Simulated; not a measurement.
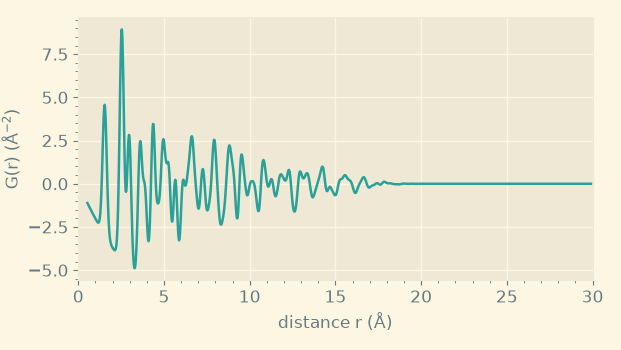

Simulated X-ray pair distribution function, G(r) = R(r)/r − 4πρ₀r, summed over the atomic distances of the structure with each pair weighted by the product of the atomic numbers (X-ray weights at Q = 0); every distance is a Gaussian of σ = 0.12 Å, for spherical particles of C with the bulk structure: the bulk G(r) is multiplied by the envelope of a sphere of diameter D, 1 − 3r/2D + r³/2D³, with no surface relaxation. The number density is 0.173 atoms per Å³. Basis of the simulation: the geometry relaxed with DFT, revPBE, plane waves (420 eV) with PAW, scalar-relativistic.

> Estimate the particle diameter.

About 20 Å (2.0 nm): the signal vanishes at r = D, fading from view somewhat earlier.

> Roughly how many atoms does one particle hold?

About 730 (number density 0.173 Å⁻³ times πD³/6).

Cost: the revPBE relaxation behind this (4 atoms in its input) needed 3.1 s on 2 threads of Arm Neoverse V1. The host was shared, so the time is rough. The program was a development build.
